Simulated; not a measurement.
System: HfS3 (slab).

```xyz
8
Lattice="3.5813 0.0000 0.0000 0.0000 5.0696 0.0000 0.0000 0.0000 37.7979" Properties=species:S:1:pos:R:3 pbc="T T T"
S     0.8953    3.1957   15.9613
S     0.8953    1.0969   15.9613
Hf    2.6859    2.1463   17.5174
S     2.6859    4.6811   18.4182
S     0.8953    2.1464   19.3797
Hf    0.8953    4.6811   20.2805
S     2.6859    0.6610   21.8366
S     2.6859    3.6317   21.8366
```

Not relaxed (largest force component 0.3 eV/Å).

The calculation used an electronic-structure code, DFT r2SCAN, scalar-relativistic, plane waves, PAW.

Q: What can the converged valence pseudo-density and electron localisation function tell about the bonding?

A: Hf–S (2.58 Å): the density is about 0.44 e/Å³ at the midpoint; the ELF peaks at about 0.90 in the valence shell of S, 0.8 Å from its nucleus, and is about 0.45 at the midpoint.

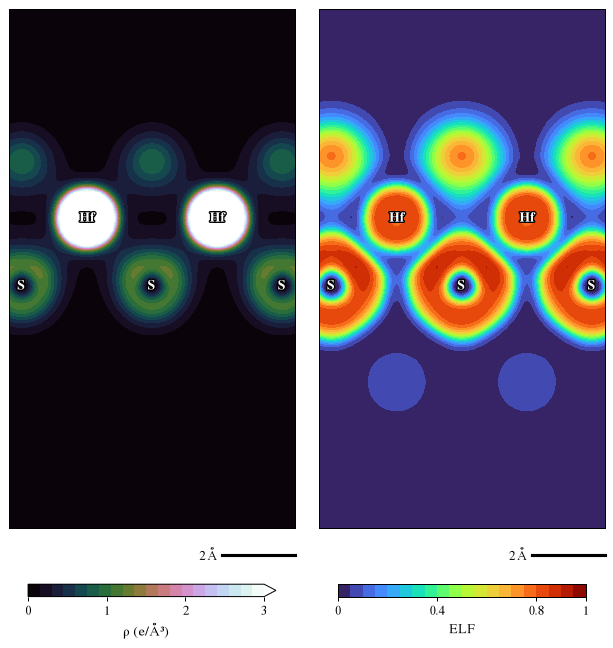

Computed valence pseudo-density and electron localisation function on the (010) plane of the calculation cell, a cut from vacuum to vacuum, in this order. 

Core electrons are frozen (PAW), and the valence fields are smoothed inside the atomic spheres.

Time and hardware: the r2SCAN single point behind this (8 atoms in its input) needed 60 s of wall time on 2 threads (processor not recorded). The command was `dft run input.yaml --threads 2 --pin off --max-ram 6144MiB --backend cpu --events-out ev --progress --plain --runs-dir out`. The program was a development build.
